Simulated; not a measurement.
Input file:

```
crystal:
  lattice:
    - [2.83, 0.0, 0.0]
    - [0.0, 2.83, 0.0]
    - [0.0, 0.0, 5.839]
  atoms:
    - { symbol: Ga, position: [0.5, 0.5176678445, 0.295] }
    - { symbol: Ga, position: [0.5, 0.5, 0.705] }
    - { symbol: Cu, position: [0.0, 0.0, 0.0] }
basis:
  ecutwfc: 420
  fft_grid_basis: typed
kpoints:
  mp_grid: { grid: [12, 12, 6] }
hamiltonian:
  xc: pbe
scf:
  occupations: { method: gaussian, width: 0.05 }
output:
  forces: true
  stress: true
  eigenvalues: true
  bader: true
  write_density: true
  volumetric_format: npy
```

Launched as:

```sh
dft run input.yaml --threads 1 --pin off --max-ram 2560MiB --backend cpu --events-out ev --progress --plain --runs-dir out
```

The picture shows the cell of the calculation (origin moved) (a = 2.83 Å, b = 2.83 Å, c = 5.84 Å, α = 90.00°, β = 90.00°, γ = 90.00°).

Space group P4/mmm. Not relaxed before the move (largest force component 1.0 eV/Å).

The calculation used DFT PBE, scalar-relativistic, plane waves, PAW.

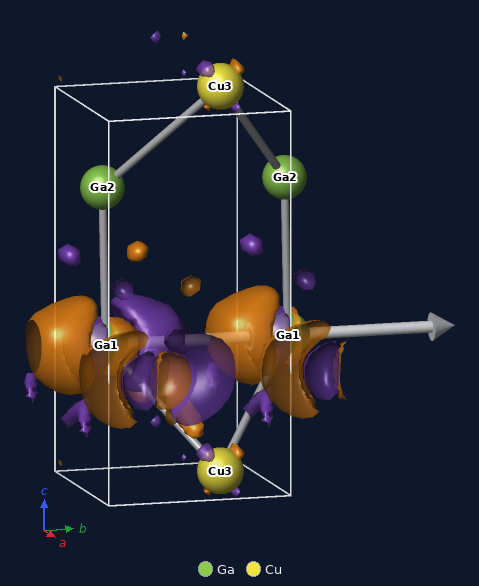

Ga2Cu. Ga1 was moved by 0.05 Å along [0 1 0] in the axes of the cell drawn (arrow, not to scale). Change of the density less the rigid motion of the neutral atom's own density: orange surfaces at +0.003 and purple ones at −0.003 e/Å³, in the cell of the calculation (origin moved) seen slightly off an axis.

Core electrons are frozen (PAW), so the fields are smoothed inside the atomic spheres.

Question: How do the electrons respond beyond following the atom?

Answer: About 0.02 e is rearranged in the cell. Outside the cores the largest gain lies at the edge of the masked core of Ga, and the largest loss lies there too, on other sides.

Question: How much does the computed force on the atom change?

Answer: The force on it changes by 0.04 eV/Å along the move, against it: a stiffness of about 0.73 eV/Å² for this sublattice shift.

Run times: 52 s (moved atom) and 22 s (base cell), on 1 thread of Arm Neoverse V2 (shared host).
